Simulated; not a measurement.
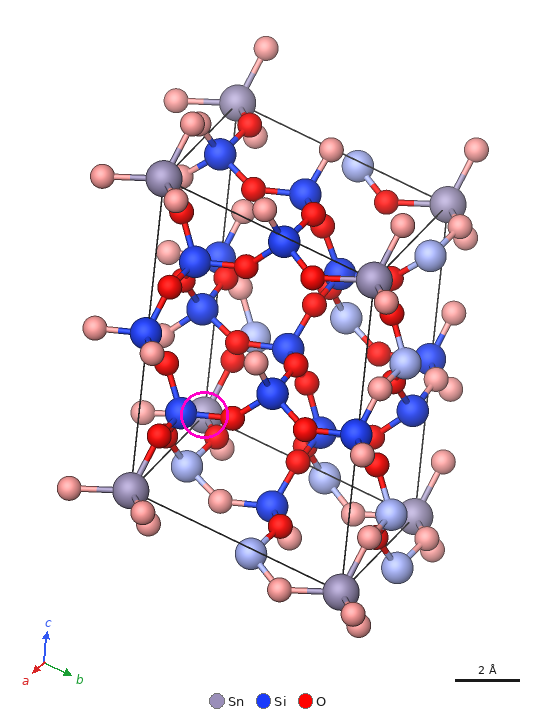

We look at a ball-and-stick model of the crystal slightly off an axis. One cell (the run's own, in a reduced setting) is framed, with atoms on its boundary repeated. Neighbours across the faces are drawn wherever a bond reaches them, in fainter colours.

The composition is Si₁₁SnO₂₄.

> What does the coordination shell of Si look like?

Four O in a tetrahedral arrangement at about 1.6 Å.

> What extended units do the bonds make?

The bonds build a three-dimensional framework.

The cell started as a structure listed in the Materials Project, repeated into a supercell with a point defect put in. The atoms were relaxed in a fixed cell with DFT, PBE, plane-wave PAW, scalar-relativistic.

The run behind this (36 atoms in its input) needed 13 min of wall time on one thread of Arm Neoverse V2. The host was shared, so the time is rough. The program was a development build.
